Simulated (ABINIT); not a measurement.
**Electronic-structure run, with input and output: Li (part 2 of 3)**

Li (Im-3m, 1 atom in the cell); Kohn-Sham DFT of a periodic cell, AM05, JTH PAW PBE v2.0, no spin polarisation (ABINIT 10.8.3); cutoff 408.17 eV, 11×11×11 k-mesh, fermi-dirac of 0.05 eV. The structure derives from an entry of the Crystallography Open Database.

Geometry of the input (Å; fractional positions):
```
-1.7547  1.7547  1.7547
1.7547  -1.7547  1.7547
1.7547  1.7547  -1.7547
Li 0.0000  0.0000  0.0000
```

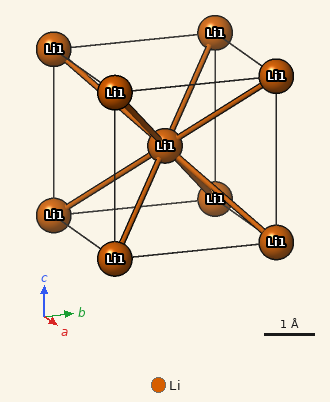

The input geometry (ball-and-stick view of the cell 2 times as large as that of the calculation, set on its symmetry axes, seen slightly off an axis; atoms are numbered from 1 in the order of the input).

**Output, continued**
```
================================================================================
 Non-SCF case, kpt    1 (  0.00000  0.00000  0.00000), residuals and eigenvalues=
  3.69E-13  2.21E-14  4.94E-13  4.86E-13  9.74E-13  3.17E-13  3.30E-13  6.26E-13
  4.72E-08  1.28E-05
 -1.6909E+00 -1.3576E-01  5.0891E-01  5.0891E-01  5.0891E-01  6.7692E-01
  6.7692E-01  6.7692E-01  7.1039E-01  7.1052E-01
 Non-SCF case, kpt    2 (  0.06250 -0.06250  0.06250), residuals and eigenvalues=
  4.10E-13  8.85E-13  5.28E-13  6.58E-13  8.33E-13  7.52E-13  9.74E-14  6.54E-13
  2.54E-13  2.69E-09
 -1.6908E+00 -1.3046E-01  4.8067E-01  4.8067E-01  4.9652E-01  6.1041E-01
  6.4974E-01  6.4974E-01  6.8392E-01  7.3654E-01
 Non-SCF case, kpt    3 (  0.12500 -0.12500  0.12500), residuals and eigenvalues=
  2.36E-13  2.86E-14  1.36E-13  5.74E-13  3.48E-13  3.75E-13  1.71E-13  3.72E-13
  2.08E-13  2.04E-10
 -1.6907E+00 -1.1449E-01  4.1790E-01  4.1790E-01  4.7270E-01  5.1937E-01
  6.5340E-01  6.5340E-01  7.0493E-01  7.9952E-01
 Non-SCF case, kpt    4 (  0.18750 -0.18750  0.18750), residuals and eigenvalues=
  2.28E-13  3.42E-14  2.48E-13  3.88E-13  6.49E-14  6.62E-13  1.48E-13  4.16E-13
  1.28E-12  1.56E-06
 -1.6905E+00 -8.7609E-02  3.5176E-01  3.5176E-01  4.4230E-01  4.5210E-01
  6.8221E-01  6.8221E-01  7.3993E-01  8.5527E-01
 Non-SCF case, kpt    5 (  0.25000 -0.25000  0.25000), residuals and eigenvalues=
  1.65E-13  3.14E-14  2.00E-13  1.35E-13  4.12E-13  4.69E-14  1.28E-13  7.18E-13
  6.12E-12  3.18E-11
 -1.6903E+00 -4.9514E-02  2.9389E-01  2.9389E-01  3.7923E-01  4.3879E-01
  7.2802E-01  7.2802E-01  7.3237E-01  7.8894E-01
 Non-SCF case, kpt    6 (  0.31250 -0.31250  0.31250), residuals and eigenvalues=
  2.42E-13  4.86E-14  2.03E-14  9.04E-14  4.66E-13  6.49E-13  5.70E-13  2.16E-13
  1.06E-12  1.00E-10
 -1.6901E+00  9.4840E-05  2.4764E-01  2.4764E-01  3.3018E-01  4.2996E-01
  6.0095E-01  7.8841E-01  7.8841E-01  8.5192E-01
 Non-SCF case, kpt    7 (  0.37500 -0.37500  0.37500), residuals and eigenvalues=
  1.88E-13  9.71E-14  2.08E-14  2.72E-13  2.00E-13  1.83E-13  3.73E-13  8.28E-13
  2.68E-13  5.50E-09
 -1.6900E+00  6.1203E-02  2.1417E-01  2.1417E-01  2.9513E-01  4.0671E-01
  5.0013E-01  8.6198E-01  8.6198E-01  9.2885E-01
 Non-SCF case, kpt    8 (  0.43750 -0.43750  0.43750), residuals and eigenvalues=
  1.30E-13  3.98E-14  1.20E-14  8.60E-14  5.10E-14  4.48E-14  1.55E-13  7.26E-13
  2.81E-11  1.27E-05
 -1.6899E+00  1.3209E-01  1.9396E-01  1.9396E-01  2.7411E-01  3.3070E-01
  4.6919E-01  9.4553E-01  9.4553E-01  1.0117E+00
 Non-SCF case, kpt    9 (  0.50000 -0.50000  0.50000), residuals and eigenvalues=
  5.92E-13  2.19E-13  2.16E-13  2.38E-13  2.72E-13  3.90E-13  2.25E-13  8.86E-13
  6.50E-11  5.27E-11
 -1.6899E+00  1.8720E-01  1.8720E-01  1.8720E-01  2.6710E-01  2.6710E-01
  4.6606E-01  1.0073E+00  1.0073E+00  1.0073E+00
 Non-SCF case, kpt   10 (  0.41667 -0.41667  0.50000), residuals and eigenvalues=
  3.81E-13  3.25E-14  7.49E-14  4.52E-14  2.24E-13  5.00E-13  1.34E-14  1.12E-13
  1.08E-12  3.77E-07
 -1.6899E+00  1.4887E-01  1.7147E-01  1.9321E-01  2.9098E-01  3.1772E-01
  4.6799E-01  9.3343E-01  9.5063E-01  1.0125E+00
 Non-SCF case, kpt   11 (  0.33333 -0.33333  0.50000), residuals and eigenvalues=
  6.83E-13  7.92E-13  6.98E-13  6.30E-13  3.22E-14  1.57E-13  3.70E-13  2.94E-13
  1.34E-12  8.54E-06
 -1.6900E+00  9.7748E-02  1.4687E-01  2.1114E-01  3.3695E-01  4.0568E-01
  4.7555E-01  8.1408E-01  8.7612E-01  1.0279E+00
 Non-SCF case, kpt   12 (  0.25000 -0.25000  0.50000), residuals and eigenvalues=
  3.37E-13  4.74E-14  3.68E-14  2.82E-13  4.22E-13  6.12E-13  3.48E-13  5.62E-13
  8.43E-13  7.64E-05
 -1.6901E+00  5.5926E-02  1.2714E-01  2.4069E-01  3.7976E-01  4.9621E-01
  5.0876E-01  7.0084E-01  8.1857E-01  1.0515E+00
 Non-SCF case, kpt   13 (  0.16667 -0.16667  0.50000), residuals and eigenvalues=
  8.27E-13  4.84E-13  9.65E-15  2.35E-14  1.65E-14  1.43E-13  3.47E-13  1.44E-13
  8.80E-13  1.36E-05
 -1.6902E+00  2.5625E-02  1.1400E-01  2.8092E-01  4.0264E-01  5.3680E-01
  5.9995E-01  6.2445E-01  7.8546E-01  1.0752E+00
 Non-SCF case, kpt   14 (  0.08333 -0.08333  0.50000), residuals and eigenvalues=
  3.58E-13  7.68E-14  1.65E-13  5.55E-14  9.98E-14  6.37E-13  4.16E-13  7.36E-14
  8.44E-13  1.49E-03
 -1.6903E+00  7.3438E-03  1.0678E-01  3.2799E-01  4.0935E-01  5.1630E-01
  5.7873E-01  7.5126E-01  7.8138E-01  1.0313E+00
 Non-SCF case, kpt   15 (  0.00000  0.00000  0.50000), residuals and eigenvalues=
  1.32E-13  3.85E-13  1.29E-13  3.47E-14  1.78E-13  5.66E-13  1.15E-13  2.01E-13
  7.39E-12  2.17E-09
 -1.6903E+00  1.2379E-03  1.0451E-01  3.5834E-01  4.1039E-01  4.7372E-01
  5.9530E-01  7.9024E-01  8.6772E-01  9.1393E-01
 Non-SCF case, kpt   16 (  0.00000  0.00000  0.41667), residuals and eigenvalues=
  2.25E-13  7.93E-14  1.38E-13  9.68E-14  6.68E-14  4.41E-13  8.65E-14  7.45E-14
  4.40E-09  3.12E-05
 -1.6903E+00 -2.3020E-02  1.4007E-01  3.6411E-01  4.1543E-01  4.7992E-01
  5.9201E-01  7.6296E-01  8.7144E-01  9.5431E-01
 Non-SCF case, kpt   17 (  0.00000  0.00000  0.33333), residuals and eigenvalues=
  2.69E-13  8.99E-13  1.34E-14  1.28E-14  3.72E-13  9.74E-13  7.40E-14  2.39E-13
  2.40E-09  9.33E-04
 -1.6904E+00 -6.1088E-02  2.1171E-01  3.8128E-01  4.3011E-01  4.9852E-01
  5.8534E-01  7.2029E-01  8.5041E-01  9.6007E-01
 Non-SCF case, kpt   18 (  0.00000  0.00000  0.25000), residuals and eigenvalues=
  2.75E-13  2.08E-13  4.93E-14  4.33E-13  2.89E-14  3.49E-13  2.15E-13  3.93E-14
  1.43E-11  1.83E-07
 -1.6906E+00 -9.3425E-02  2.9854E-01  4.0927E-01  4.5271E-01  5.2946E-01
  5.8176E-01  6.8672E-01  7.9519E-01  8.8577E-01
 Non-SCF case, kpt   19 (  0.00000  0.00000  0.16667), residuals and eigenvalues=
  2.83E-13  2.44E-14  3.21E-13  5.58E-13  1.08E-13  3.34E-13  6.56E-14  1.28E-13
  6.93E-10  5.20E-08
 -1.6907E+00 -1.1693E-01  3.9300E-01  4.4637E-01  4.7902E-01  5.7259E-01
  5.8827E-01  6.6996E-01  7.4202E-01  7.8811E-01
 Non-SCF case, kpt   20 (  0.00000  0.00000  0.08333), residuals and eigenvalues=
  3.69E-13  2.40E-13  2.68E-13  4.72E-13  1.55E-13  1.49E-13  7.30E-13  9.99E-14
  2.25E-10  1.38E-09
 -1.6908E+00 -1.3106E-01  4.7669E-01  4.8676E-01  5.0073E-01  6.1978E-01
  6.2715E-01  6.7762E-01  7.0414E-01  7.1124E-01
 Non-SCF case, kpt   21 (  0.00000  0.00000  0.00000), residuals and eigenvalues=
  3.69E-13  2.21E-14  4.94E-13  4.86E-13  9.74E-13  3.17E-13  3.30E-13  6.26E-13
  4.72E-08  1.28E-05
 -1.6909E+00 -1.3576E-01  5.0891E-01  5.0891E-01  5.0891E-01  6.7692E-01
  6.7692E-01  6.7692E-01  7.1039E-01  7.1052E-01
 Non-SCF case, kpt   22 (  0.03571  0.03571  0.03571), residuals and eigenvalues=
  6.30E-13  1.21E-14  3.04E-14  5.18E-13  8.62E-13  7.52E-13  3.65E-13  1.07E-13
  2.86E-10  1.70E-05
 -1.6908E+00 -1.3058E-01  4.7681E-01  4.8936E-01  4.8936E-01  6.2075E-01
  6.2075E-01  7.0116E-01  7.0116E-01  7.2281E-01
 Non-SCF case, kpt   23 (  0.07143  0.07143  0.07143), residuals and eigenvalues=
  3.63E-13  9.64E-13  2.04E-13  3.09E-13  6.50E-13  1.68E-13  2.07E-13  4.93E-13
  1.26E-11  7.85E-12
 -1.6907E+00 -1.1501E-01  4.2250E-01  4.2250E-01  4.2267E-01  6.0535E-01
  6.0535E-01  7.2122E-01  7.2122E-01  7.4834E-01
 Non-SCF case, kpt   24 (  0.10714  0.10714  0.10714), residuals and eigenvalues=
  8.14E-13  4.27E-14  3.55E-13  1.77E-13  2.44E-13  8.24E-13  1.18E-13  2.66E-13
  9.09E-13  2.50E-12
 -1.6906E+00 -8.9046E-02  3.4073E-01  3.4073E-01  3.7407E-01  6.2810E-01
  6.2810E-01  7.5533E-01  7.5533E-01  7.8267E-01
 Non-SCF case, kpt   25 (  0.14286  0.14286  0.14286), residuals and eigenvalues=
  1.33E-13  7.05E-13  1.73E-13  9.93E-14  5.00E-14  9.41E-13  3.35E-13  1.97E-13
  5.26E-13  3.05E-12
 -1.6904E+00 -5.2703E-02  2.6543E-01  2.6543E-01  3.3594E-01  6.6892E-01
  6.6892E-01  8.0309E-01  8.0309E-01  8.3075E-01
 Non-SCF case, kpt   26 (  0.17857  0.17857  0.17857), residuals and eigenvalues=
  7.87E-13  4.21E-14  1.21E-13  1.45E-13  3.23E-14  4.16E-13  3.45E-13  3.62E-13
  4.43E-10  4.57E-05
 -1.6903E+00 -6.1864E-03  2.0145E-01  2.0145E-01  3.0849E-01  7.2185E-01
  7.2185E-01  8.6430E-01  8.6430E-01  8.9282E-01
 Non-SCF case, kpt   27 (  0.21429  0.21429  0.21429), residuals and eigenvalues=
  6.72E-13  4.32E-13  1.32E-13  1.98E-13  2.25E-13  2.70E-13  8.01E-13  3.37E-13
  1.53E-13  2.95E-07
 -1.6903E+00  4.9679E-02  1.5012E-01  1.5012E-01  2.9106E-01  7.8083E-01
  7.8083E-01  8.7343E-01  9.3798E-01  9.3798E-01
 Non-SCF case, kpt   28 (  0.25000  0.25000  0.25000), residuals and eigenvalues=
  3.88E-13  2.18E-14  1.30E-13  2.16E-14  7.00E-14  6.87E-13  6.87E-13  9.97E-13
  7.36E-06  1.21E-05
 -1.6903E+00  1.1193E-01  1.1193E-01  1.1193E-01  2.8429E-01  8.2833E-01
  8.2833E-01  8.2833E-01  1.0002E+00  1.0003E+00
 Non-SCF case, kpt   29 (  0.28571  0.14286  0.28571), residuals and eigenvalues=
  1.78E-13  2.39E-13  2.78E-13  4.42E-13  6.31E-15  6.30E-13  7.17E-13  2.85E-13
  1.74E-11  3.63E-10
 -1.6902E+00  8.7091E-02  8.7091E-02  1.6980E-01  2.9586E-01  7.6312E-01
  8.1350E-01  8.1350E-01  9.2595E-01  9.2595E-01
 Non-SCF case, kpt   30 (  0.32143  0.03571  0.32143), residuals and eigenvalues=
  1.98E-13  6.61E-14  6.70E-14  2.47E-14  2.08E-14  3.15E-13  3.78E-13  9.27E-13
  3.75E-09  4.32E-08
 -1.6902E+00  7.5660E-02  7.5660E-02  2.0083E-01  3.4323E-01  7.0060E-01
  7.0870E-01  7.0870E-01  9.0305E-01  9.0305E-01
 Non-SCF case, kpt   31 (  0.35714 -0.07143  0.35714), residuals and eigenvalues=
  5.51E-13  4.30E-14  1.68E-13  5.56E-14  2.50E-14  5.49E-14  4.91E-14  2.98E-13
  2.91E-09  5.82E-08
 -1.6902E+00  7.7613E-02  7.7613E-02  2.0632E-01  4.1325E-01  5.9100E-01
  5.9100E-01  6.6526E-01  9.0652E-01  9.0652E-01
 Non-SCF case, kpt   32 (  0.39286 -0.17857  0.39286), residuals and eigenvalues=
  4.18E-13  3.51E-13  2.67E-13  6.66E-14  5.27E-14  7.43E-14  5.79E-13  7.75E-14
  2.65E-10  1.20E-09
 -1.6901E+00  9.2780E-02  9.2780E-02  2.0214E-01  4.6162E-01  4.8274E-01
  4.8274E-01  6.8965E-01  9.2261E-01  9.2261E-01
 Non-SCF case, kpt   33 (  0.42857 -0.28571  0.42857), residuals and eigenvalues=
  3.83E-13  8.70E-13  6.74E-13  9.13E-13  8.40E-13  2.83E-13  7.42E-13  2.03E-13
  1.45E-10  6.80E-10
 -1.6900E+00  1.2060E-01  1.2060E-01  1.9527E-01  3.8771E-01  3.8771E-01
  4.7105E-01  7.8415E-01  9.4983E-01  9.4983E-01
 Non-SCF case, kpt   34 (  0.46429 -0.39286  0.46429), residuals and eigenvalues=
  8.91E-13  4.17E-13  6.43E-13  1.14E-13  8.37E-14  9.68E-14  1.38E-13  5.07E-13
  1.05E-08  2.44E-08
 -1.6899E+00  1.5866E-01  1.5866E-01  1.8945E-01  3.0916E-01  3.0916E-01
  4.6792E-01  9.1361E-01  9.8464E-01  9.8464E-01
 Non-SCF case, kpt   35 (  0.50000 -0.50000  0.50000), residuals and eigenvalues=
  5.92E-13  2.19E-13  2.16E-13  2.38E-13  2.72E-13  3.90E-13  2.25E-13  8.86E-13
  6.50E-11  5.27E-11
 -1.6899E+00  1.8720E-01  1.8720E-01  1.8720E-01  2.6710E-01  2.6710E-01
  4.6606E-01  1.0073E+00  1.0073E+00  1.0073E+00

--- !ResultsGS
iteration_state: {dtset: 2, }
comment   : Summary of ground state results
lattice_vectors:
- [ -3.3158079,   3.3158079,   3.3158079, ]
- [  3.3158079,  -3.3158079,   3.3158079, ]
- [  3.3158079,   3.3158079,  -3.3158079, ]
lattice_lengths: [   5.74315,    5.74315,    5.74315, ]
lattice_angles: [109.471, 109.471, 109.471, ] # degrees, (23, 13, 12)
lattice_volume:   1.4582369E+02
convergence: {deltae:  0.000E+00, res2:  0.000E+00, residm:  9.965E-13, diffor:  0.000E+00, }
etotal    :  -7.43573762E+00
entropy   :   0.00000000E+00
fermie    :  -7.51286362E-03
cartesian_stress_tensor: null
pressure_GPa: null
xred      :
- [  0.0000E+00,   0.0000E+00,   0.0000E+00, Li]
cartesian_forces: null
force_length_stats: {min: null, max: null, mean: null, }
...

 Integrated electronic density in atomic spheres:
 ------------------------------------------------
 Atom  Sphere_radius  Integrated_density
    1        1.60265          2.04286725

================================================================================

 ----iterations are completed or convergence reached----

 Mean square residual over all n,k,spin=   31.966E-14; max=  99.652E-14
 reduced coordinates (array xred) for    1 atoms
       0.000000000000      0.000000000000      0.000000000000

 cartesian coordinates (angstrom) at end:
    1      0.00000000000000     0.00000000000000     0.00000000000000
 length scales=  1.000000000000  1.000000000000  1.000000000000 bohr
              =  0.529177210544  0.529177210544  0.529177210544 angstroms
 Eigenvalues (   eV  ) for nkpt=  35  k points:
 kpt#   1, nband= 10, wtk=  1.00000, kpt=  0.0000  0.0000  0.0000 (reduced coord)
 -46.01069   -3.69429   13.84823   13.84823   13.84823   18.41999   18.41999   18.41999
  19.33065   19.33423
 kpt#   2, nband= 10, wtk=  1.00000, kpt=  0.0625 -0.0625  0.0625 (reduced coord)
 -46.00971   -3.55009   13.07967   13.07967   13.51106   16.61001   17.68027   17.68027
  18.61052   20.04239
 kpt#   3, nband= 10, wtk=  1.00000, kpt=  0.1250 -0.1250  0.1250 (reduced coord)
 -46.00625   -3.11534   11.37166   11.37166   12.86290   14.13278   17.77997   17.77997
  19.18210   21.75593
 kpt#   4, nband= 10, wtk=  1.00000, kpt=  0.1875 -0.1875  0.1875 (reduced coord)
 -46.00139   -2.38396    9.57194    9.57194   12.03561   12.30225   18.56393   18.56393
  20.13466   23.27322
 kpt#   5, nband= 10, wtk=  1.00000, kpt=  0.2500 -0.2500  0.2500 (reduced coord)
 -45.99606   -1.34735    7.99717    7.99717   10.31946   11.93997   19.81057   19.81057
  19.92887   21.46802
 kpt#   6, nband= 10, wtk=  1.00000, kpt=  0.3125 -0.3125  0.3125 (reduced coord)
 -45.99102    0.00258    6.73860    6.73860    8.98455   11.69974   16.35261   21.45366
  21.45366   23.18187
 kpt#   7, nband= 10, wtk=  1.00000, kpt=  0.3750 -0.3750  0.3750 (reduced coord)
 -45.98695    1.66542    5.82789    5.82789    8.03099   11.06706   13.60920   23.45563
  23.45563   25.27536
 kpt#   8, nband= 10, wtk=  1.00000, kpt=  0.4375 -0.4375  0.4375 (reduced coord)
 -45.98446    3.59432    5.27787    5.27787    7.45884    8.99886   12.76731   25.72930
  25.72930   27.52993
 kpt#   9, nband= 10, wtk=  1.00000, kpt=  0.5000 -0.5000  0.5000 (reduced coord)
 -45.98386    5.09398    5.09398    5.09398    7.26812    7.26812   12.68216   27.40882
  27.40882   27.40882
 kpt#  10, nband= 10, wtk=  1.00000, kpt=  0.4167 -0.4167  0.5000 (reduced coord)
 -45.98435    4.05095    4.66584    5.25740    7.91783    8.64562   12.73464   25.39994
  25.86800   27.55156
 kpt#  11, nband= 10, wtk=  1.00000, kpt=  0.3333 -0.3333  0.5000 (reduced coord)
 -45.98643    2.65985    3.99649    5.74540    9.16875   11.03907   12.94044   22.15220
  23.84055   27.96928
 kpt#  12, nband= 10, wtk=  1.00000, kpt=  0.2500 -0.2500  0.5000 (reduced coord)
 -45.98931    1.52182    3.45974    6.54964   10.33381   13.50263   13.84413   19.07085
  22.27450   28.61328
 kpt#  13, nband= 10, wtk=  1.00000, kpt=  0.1667 -0.1667  0.5000 (reduced coord)
 -45.99216    0.69730    3.10207    7.64436   10.95651   14.60703   16.32558   16.99212
  21.37336   29.25834
 kpt#  14, nband= 10, wtk=  1.00000, kpt=  0.0833 -0.0833  0.5000 (reduced coord)
 -45.99414    0.19983    2.90556    8.92493   11.13897   14.04921   15.74806   20.44295
  21.26252   28.06438
 kpt#  15, nband= 10, wtk=  1.00000, kpt=  0.0000  0.0000  0.5000 (reduced coord)
 -45.99478    0.03368    2.84391    9.75093   11.16740   12.89063   16.19901   21.50350
  23.61198   24.86928
 kpt#  16, nband= 10, wtk=  1.00000, kpt=  0.0000  0.0000  0.4167 (reduced coord)
 -45.99593   -0.62642    3.81155    9.90800   11.30452   13.05940   16.10931   20.76108
  23.71308   25.96808
 kpt#  17, nband= 10, wtk=  1.00000, kpt=  0.0000  0.0000  0.3333 (reduced coord)
 -45.99885   -1.66228    5.76094   10.37528   11.70375   13.56537   15.92796   19.60003
  23.14071   26.12495
 kpt#  18, nband= 10, wtk=  1.00000, kpt=  0.0000  0.0000  0.2500 (reduced coord)
 -46.00287   -2.54222    8.12358   11.13681   12.31885   14.40728   15.83060   18.68652
  21.63817   24.10301
 kpt#  19, nband= 10, wtk=  1.00000, kpt=  0.0000  0.0000  0.1667 (reduced coord)
 -46.00689   -3.18174   10.69403   12.14624   13.03492   15.58094   16.00761   18.23052
  20.19139   21.44545
 kpt#  20, nband= 10, wtk=  1.00000, kpt=  0.0000  0.0000  0.0833 (reduced coord)
 -46.00975   -3.56623   12.97128   13.24550   13.62547   16.86516   17.06575   18.43909
  19.16055   19.35392
 kpt#  21, nband= 10, wtk=  1.00000, kpt=  0.0000  0.0000  0.0000 (reduced coord)
 -46.01069   -3.69429   13.84823   13.84823   13.84823   18.41999   18.41999   18.41999
  19.33065   19.33423
 kpt#  22, nband= 10, wtk=  1.00000, kpt=  0.0357  0.0357  0.0357 (reduced coord)
 -46.00961   -3.55319   12.97478   13.31609   13.31609   16.89136   16.89136   19.07967
  19.07967   19.66855
 kpt#  23, nband= 10, wtk=  1.00000, kpt=  0.0714  0.0714  0.0714 (reduced coord)
```

The AM05 band structure behind this took 6.4 s on one thread of Arm Neoverse V1. Launch command: `abinit run.abi > log 2>&1`. The host was shared with other jobs.
